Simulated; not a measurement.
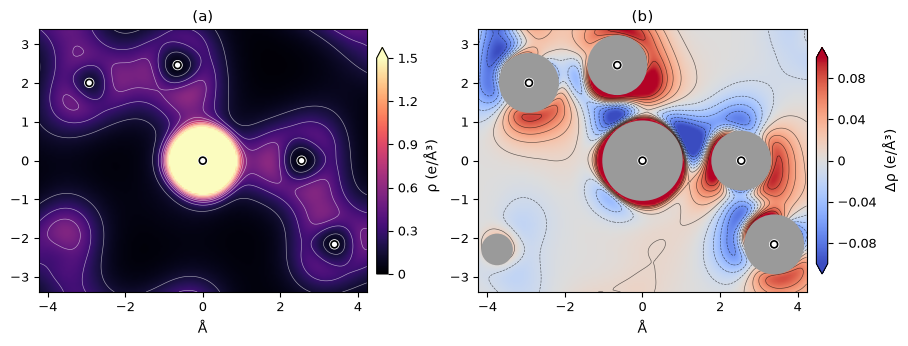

A point defect in Si, in a 32-site supercell (relaxed): (a) valence pseudo-density and (b) its difference from the perfect crystal, on a plane through the defect site (centre) and two of its neighbours; periodic copies of the defect may show near the edges. Circles mark nuclei; grey discs cover the cores in (b).

Host space group P6_3/mmc; k mesh 3×3×1, Gaussian smearing of 0.05 eV; spin-polarised. Periodic copies of the defect are only 7.6 Å apart, so its states may overlap. The defect started at one place with small seeded moments; other sites and spin states weren't tried.

All numbers below come from an electronic-structure code, DFT PBE, scalar-relativistic, plane waves, PAW.

### Which defect is it: interstitial Li, a silicon vacancy or Hf on a silicon site?

Hf on a silicon site: the site holds an atom whose density differs from that of its host twins. Counted by group, the number of valence electrons is unchanged (the map also holds the semicore shells that the PAW files keep).

Run times: 2.5 min (neutral defect) and 2.3 s (perfect supercell), on 4 threads of Arm Neoverse V2, on a shared host.
